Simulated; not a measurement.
## Ba₂Ti₆O₁₃: single-point calculation (part 2 of 2)

The same run, continued: Ba₂Ti₆O₁₃ (C2/m, 21 atoms in the cell); DFT PBEsol, scalar-relativistic, plane waves, PAW, spin-polarised; cutoff 420 eV, 6×6×2 k-mesh, Gaussian smearing of 0.1 eV, collinear spins. The structure derives from a Materials Project entry.

Output, continued
```
--- Forces (eV/Å), atoms counted from 1 ---
  atom   1  Ba     0.03496609    -0.00000000    -0.10681340
  atom   2  Ba    -0.03496609     0.00000000     0.10681340
  atom   3  Ti     0.03236336    -0.00000000     0.02503079
  atom   4  Ti    -0.03236336     0.00000000    -0.02503079
  atom   5  Ti     0.07030284     0.00000000     0.05384555
  atom   6  Ti    -0.07030284    -0.00000000    -0.05384555
  atom   7  Ti    -0.08104576     0.00000000    -0.03710406
  atom   8  Ti     0.08104576    -0.00000000     0.03710406
  atom   9  O      0.00000000    -0.00000000     0.00000000
  atom  10  O      0.04478592    -0.00000000     0.01473235
  atom  11  O     -0.04478592     0.00000000    -0.01473235
  atom  12  O      0.10663762    -0.00000000     0.02024507
  atom  13  O     -0.10663762     0.00000000    -0.02024507
  atom  14  O      0.05973702    -0.00000000    -0.17555237
  atom  15  O     -0.05973702     0.00000000     0.17555237
  atom  16  O      0.01591497    -0.00000000    -0.00512715
  atom  17  O     -0.04692832     0.00000000     0.05855699
  atom  18  O      0.04692832    -0.00000000    -0.05855699
  atom  19  O      0.11321771    -0.00000000    -0.07260177
  atom  20  O     -0.11321771     0.00000000     0.07260177
  atom  21  O     -0.01591497     0.00000000     0.00512715
  max |Σ_I F_I| component: 3.47e-18 eV/Å
--- Stress (GPa, compression-positive) ---
       -3.640673      -0.000000      -0.101566
       -0.000000      -4.192703       0.000000
       -0.101566       0.000000      -3.436286
  P = ⅓ Tr σ = -3.7566 GPa (-37.566 kbar)
--- Band table (eV; the first three rows and the last of 52) ---
  k-point 0 ↑: bands = ["-47.4366", "-47.4198", "-47.0772", "-47.0771", "-46.9692", "-46.9689", "-23.9713", "-23.9670", "-23.9085", "-23.8180", "-23.8158", "-23.7563", "-23.6690", "-23.6492", "-23.5241", "-23.4987", "-23.4683", "-23.4615", "-23.4607", "-23.4426", "-23.3085", "-23.2796", "-23.2668", "-23.2630", "-16.6406", "-16.6246", "-9.2136", "-8.8171", "-8.4997", "-8.3777", "-8.3602", "-8.2332", "-7.8938", "-7.7253", "-7.6916", "-7.5921", "-7.5477", "-7.4613", "-7.4392", "-1.8101", "-1.7552", "-1.6570", "-1.6526", "-1.6074", "-1.5777", "4.1782", "4.3185", "4.3396", "4.5415", "4.5679", "4.8155", "4.8370", "4.8621", "5.0516", "5.1108", "5.2227", "5.2714", "5.4697", "5.5197", "5.6349", "5.9312", "6.0581", "6.2010", "6.2150", "6.2292", "6.2400", "6.3497", "6.4087", "6.4429", "6.5455", "6.6424", "6.6487", "6.8304", "7.0126", "7.0407", "7.0510", "7.0734", "7.1263", "7.1337", "7.4099", "7.5163", "7.7535", "7.7824", "7.8711", "10.5160", "11.0634", "11.1431", "11.3515", "11.7328", "11.7844", "11.8015", "11.8961", "12.1865", "12.2878", "12.3580", "12.3614", "12.3631", "12.4786", "12.6610", "12.8926", "12.9163", "13.0010", "13.1373", "13.4099", "13.4631", "13.6648", "13.7135"]
  k-point 1 ↑: bands = ["-47.4366", "-47.4198", "-47.0779", "-47.0765", "-46.9691", "-46.9690", "-23.9717", "-23.9711", "-23.9070", "-23.8176", "-23.8158", "-23.7563", "-23.6609", "-23.6510", "-23.5173", "-23.5058", "-23.4628", "-23.4594", "-23.4585", "-23.4567", "-23.3025", "-23.2851", "-23.2666", "-23.2632", "-16.6389", "-16.6263", "-9.1493", "-8.9355", "-8.4540", "-8.3696", "-8.3648", "-8.2210", "-7.8308", "-7.7957", "-7.7244", "-7.5894", "-7.5419", "-7.4852", "-7.3900", "-1.8379", "-1.7218", "-1.6586", "-1.6555", "-1.6047", "-1.5805", "4.2108", "4.2401", "4.3160", "4.3513", "4.5487", "4.8215", "4.8360", "4.9654", "5.0119", "5.1580", "5.2113", "5.4227", "5.5226", "5.5695", "5.7554", "5.8413", "6.0559", "6.2117", "6.2296", "6.2479", "6.2928", "6.3931", "6.4460", "6.5574", "6.5578", "6.5769", "6.5817", "6.8853", "6.9144", "6.9282", "7.0330", "7.0951", "7.2462", "7.3023", "7.3093", "7.3158", "7.5789", "7.6753", "7.9587", "10.5297", "11.0275", "11.2470", "11.3465", "11.6621", "11.7172", "11.8288", "11.9717", "12.2279", "12.2585", "12.2684", "12.3595", "12.4083", "12.4970", "12.7002", "12.8519", "12.8803", "12.9975", "13.2527", "13.4143", "13.4922", "13.5271", "13.6839"]
  k-point 2 ↑: bands = ["-47.4352", "-47.4206", "-47.0756", "-47.0755", "-46.9704", "-46.9699", "-23.9715", "-23.9673", "-23.9100", "-23.8533", "-23.7986", "-23.7699", "-23.6637", "-23.6485", "-23.5356", "-23.5185", "-23.4858", "-23.4833", "-23.4640", "-23.4507", "-23.3030", "-23.2777", "-23.2589", "-23.2523", "-16.6190", "-16.6048", "-9.0825", "-8.6831", "-8.3865", "-8.2497", "-8.2397", "-8.1923", "-7.8649", "-7.7212", "-7.6702", "-7.5981", "-7.5500", "-7.4948", "-7.4333", "-1.8340", "-1.8062", "-1.7414", "-1.7082", "-1.6803", "-1.6766", "3.9802", "4.1525", "4.2149", "4.3198", "4.5507", "4.6014", "4.7333", "4.8528", "4.9600", "5.0149", "5.1775", "5.2208", "5.3182", "5.4311", "5.5415", "5.5861", "5.6470", "5.8647", "5.8761", "6.0947", "6.2455", "6.3040", "6.3495", "6.5281", "6.5444", "6.5486", "6.7507", "6.8827", "6.9923", "7.0244", "7.0606", "7.0931", "7.2007", "7.2718", "7.3128", "7.5154", "7.7084", "7.7749", "7.8296", "10.8319", "11.2007", "11.2808", "11.5106", "11.6371", "11.8726", "11.9260", "11.9741", "12.0672", "12.1075", "12.2554", "12.3448", "12.4028", "12.4712", "12.6518", "12.8624", "12.9638", "12.9745", "13.4833", "13.7965", "13.8069", "14.1069", "14.1651"]
  k-point 25 ↓: bands = ["-47.4366", "-47.4197", "-47.0777", "-47.0765", "-46.9698", "-46.9683", "-23.9719", "-23.9709", "-23.9071", "-23.8177", "-23.8158", "-23.7563", "-23.6598", "-23.6517", "-23.5143", "-23.5039", "-23.4645", "-23.4632", "-23.4589", "-23.4545", "-23.3114", "-23.2769", "-23.2651", "-23.2646", "-16.6379", "-16.6260", "-9.1929", "-8.9198", "-8.5060", "-8.3662", "-8.3444", "-8.2129", "-7.7922", "-7.7596", "-7.7347", "-7.5823", "-7.4979", "-7.4789", "-7.4482", "-1.8349", "-1.7260", "-1.6862", "-1.6661", "-1.6047", "-1.5796", "4.1122", "4.2292", "4.2512", "4.3183", "4.6771", "4.8279", "4.8333", "4.8699", "5.0264", "5.1609", "5.3868", "5.4384", "5.4882", "5.6747", "5.8120", "5.8281", "5.9520", "6.0042", "6.2752", "6.3310", "6.3514", "6.4308", "6.4938", "6.5777", "6.6002", "6.7141", "6.7921", "6.8516", "6.8577", "6.9020", "6.9947", "7.1221", "7.1579", "7.1847", "7.4056", "7.4748", "7.5056", "7.5976", "7.7426", "10.5669", "11.0602", "11.1426", "11.1812", "11.4505", "11.5360", "11.9327", "12.0145", "12.2574", "12.3220", "12.3470", "12.3530", "12.6078", "12.6155", "12.6320", "12.6520", "12.8883", "13.0190", "13.1366", "13.3331", "13.4729", "13.6766", "13.7143"]
--- Löwdin populations: 21 sites ---
  site symbol       q [e]    m [muB]
     0     Ba      8.2211     0.0000
     1     Ba      8.2211     0.0000
     2     Ti     10.7590     0.0000
     3     Ti     10.7590     0.0000
     4     Ti     10.8439     0.0001
     5     Ti     10.8439     0.0001
     6     Ti     10.8774     0.0000
     7     Ti     10.8774     0.0000
     8      O      6.7868     0.0000
     9      O      6.7849    -0.0000
    10      O      6.7849    -0.0000
    11      O      6.7498    -0.0000
    12      O      6.7498    -0.0000
    13      O      6.7022    -0.0000
    14      O      6.7022    -0.0000
    15      O      6.7350     0.0000
    16      O      6.7288     0.0000
    17      O      6.7288     0.0000
    18      O      6.7165    -0.0000
    19      O      6.7165    -0.0000
    20      O      6.7350     0.0000
  spilling = 0.005741 (of n_electrons = 170.000000)
```

File populations.tsv
```
# site	symbol	l	j	q_up	q_dn
# orbitals = lowdin
# n_electrons = 170.000000
# spilling = 0.005741
0	Ba	0_5S	-	0.974955	0.974955
0	Ba	0_6S	-	0.157128	0.157127
0	Ba	1_5P	-	2.978475	2.978475
1	Ba	0_5S	-	0.974955	0.974955
1	Ba	0_6S	-	0.157128	0.157127
1	Ba	1_5P	-	2.978475	2.978475
2	Ti	0_3S	-	0.964314	0.964314
2	Ti	0_4S	-	0.225618	0.225617
2	Ti	1_3P	-	2.992430	2.992430
2	Ti	2_3D	-	1.197126	1.197112
3	Ti	0_3S	-	0.964314	0.964314
3	Ti	0_4S	-	0.225618	0.225617
3	Ti	1_3P	-	2.992430	2.992430
3	Ti	2_3D	-	1.197126	1.197112
4	Ti	0_3S	-	0.961091	0.961091
4	Ti	0_4S	-	0.231685	0.231684
4	Ti	1_3P	-	2.993569	2.993569
4	Ti	2_3D	-	1.235637	1.235539
5	Ti	0_3S	-	0.961091	0.961091
5	Ti	0_4S	-	0.231685	0.231684
5	Ti	1_3P	-	2.993569	2.993569
5	Ti	2_3D	-	1.235637	1.235539
6	Ti	0_3S	-	0.959247	0.959247
6	Ti	0_4S	-	0.238761	0.238760
6	Ti	1_3P	-	2.993771	2.993771
6	Ti	2_3D	-	1.246928	1.246882
7	Ti	0_3S	-	0.959247	0.959247
7	Ti	0_4S	-	0.238761	0.238760
7	Ti	1_3P	-	2.993771	2.993771
7	Ti	2_3D	-	1.246928	1.246882
8	O	0_2S	-	0.886797	0.886797
8	O	1_2P	-	2.506621	2.506616
9	O	0_2S	-	0.898147	0.898147
9	O	1_2P	-	2.494291	2.494291
10	O	0_2S	-	0.898147	0.898147
10	O	1_2P	-	2.494291	2.494291
11	O	0_2S	-	0.896988	0.896988
11	O	1_2P	-	2.477917	2.477918
12	O	0_2S	-	0.896988	0.896988
12	O	1_2P	-	2.477917	2.477918
13	O	0_2S	-	0.883022	0.883022
13	O	1_2P	-	2.468076	2.468082
14	O	0_2S	-	0.883022	0.883022
14	O	1_2P	-	2.468076	2.468082
15	O	0_2S	-	0.878132	0.878132
15	O	1_2P	-	2.489374	2.489373
16	O	0_2S	-	0.879879	0.879878
16	O	1_2P	-	2.484543	2.484542
17	O	0_2S	-	0.879879	0.879878
17	O	1_2P	-	2.484543	2.484542
18	O	0_2S	-	0.875226	0.875226
18	O	1_2P	-	2.483036	2.483037
19	O	0_2S	-	0.875226	0.875226
19	O	1_2P	-	2.483036	2.483037
20	O	0_2S	-	0.878132	0.878132
20	O	1_2P	-	2.489374	2.489373
```

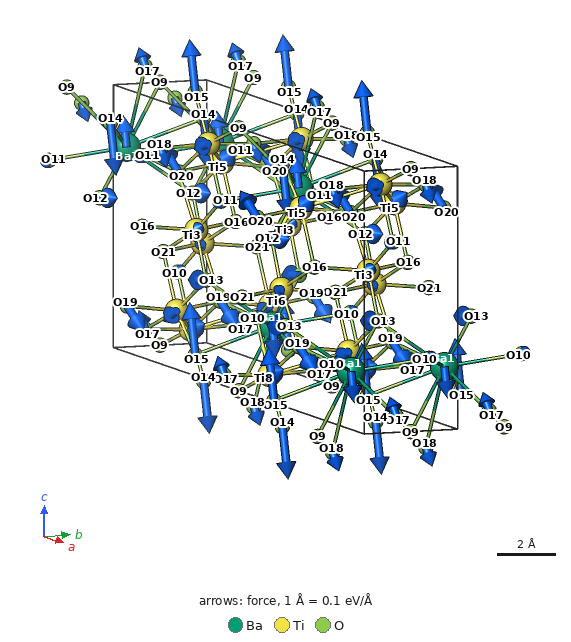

*Forces on the atoms as blue arrows (ball-and-stick view of the cell 2 times as large as that of the calculation, set on its symmetry axes, seen at an oblique angle; bonded neighbours outside the cell are drawn too; atoms are numbered from 1 in the order of the input).*

The largest act on O14, O15 (0.19 eV/Å); O19, O20 (0.13 eV/Å); Ba1, Ba2 (0.11 eV/Å); O12, O13 (0.11 eV/Å), among others. The geometry is not a stationary point of this energy.

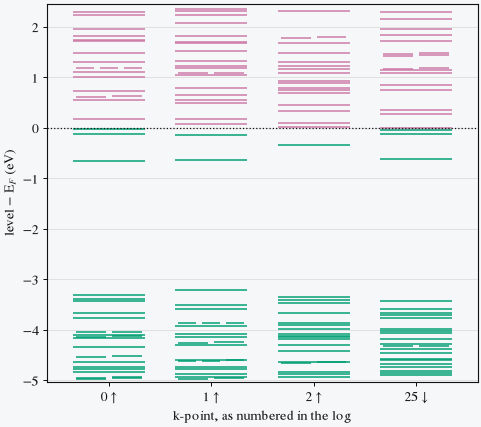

*Kohn–Sham levels near the Fermi level (dotted) at the few k-points that the log prints; levels within 0.02 eV of each other stand side by side.*

The system is metallic on the full mesh.

The run was set up as follows.

The input
```yaml
crystal:
  lattice:
    - [7.5197558518, -1.98181239, 0.0]
    - [7.5197558518, 1.98181239, 0.0]
    - [-1.284827289, 0.0, 9.015322543]
  atoms:
    - { symbol: Ba, position: [0.94781518, 0.94781518, 0.22079293] }
    - { symbol: Ba, position: [0.05218482, 0.05218482, 0.77920707] }
    - { symbol: Ti, position: [0.3305952, 0.3305952, 0.55628894] }
    - { symbol: Ti, position: [0.6694048, 0.6694048, 0.44371106] }
    - { symbol: Ti, position: [0.74783395, 0.74783395, 0.77660073], spin: 1.0 }
    - { symbol: Ti, position: [0.25216605, 0.25216605, 0.22339927], spin: 1.0 }
    - { symbol: Ti, position: [0.37849791, 0.37849791, 0.89992681] }
    - { symbol: Ti, position: [0.62150209, 0.62150209, 0.10007319] }
    - { symbol: O, position: [0.5, 0.5, 0.0] }
    - { symbol: O, position: [0.57148603, 0.57148603, 0.30204083] }
    - { symbol: O, position: [0.42851397, 0.42851397, 0.69795917] }
    - { symbol: O, position: [0.63113819, 0.63113819, 0.6221052] }
    - { symbol: O, position: [0.36886181, 0.36886181, 0.3778948] }
    - { symbol: O, position: [0.67358943, 0.67358943, 0.92042886] }
    - { symbol: O, position: [0.32641057, 0.32641057, 0.07957114] }
    - { symbol: O, position: [0.80082294, 0.80082294, 0.56927678] }
    - { symbol: O, position: [0.12648046, 0.12648046, 0.11108848] }
    - { symbol: O, position: [0.87351954, 0.87351954, 0.88891152] }
    - { symbol: O, position: [0.74096621, 0.74096621, 0.24649205] }
    - { symbol: O, position: [0.25903379, 0.25903379, 0.75350795] }
    - { symbol: O, position: [0.19917706, 0.19917706, 0.43072322] }
basis:
  ecutwfc: 420
kpoints:
  mp_grid: { grid: [6, 6, 2] }
hamiltonian:
  xc: pbesol
scf:
  occupations: { method: gaussian, width: 0.1 }
  lower_state_search: "off"
output:
  forces: true
  stress: true
  eigenvalues: true
  populations: true
magnetization:
  spin_polarized: true
```

Launched with:
```bash
dft run input.yaml --threads 4 --pin off --max-ram 10240MiB --backend cpu --events-out ev --progress --plain --runs-dir out
```

Key numbers

- outcome: converged
- space group (tolerance 0.01 Å): C2/m (12)
- electrons treated: 170
- free energy: −33892.9431 eV
- Fermi energy: 11.174 eV
- gap on the k-point mesh: none (metallic)
- net moment of the cell: 0.00 μB
- integrated absolute moment: 0.00 μB
- pressure: −3.76 GPa
- largest force (length of the vector): 0.185 eV/Å
- hardware: 4 threads of Intel Xeon @ 2.50GHz (Skylake/Cascade Lake), 189 GiB of memory available, shared host
- wall time: 2.2 min (CPU time 8.2 min)
- peak memory: 1.8 GiB

Remarks

The program warns: starting moments were lost or changed.
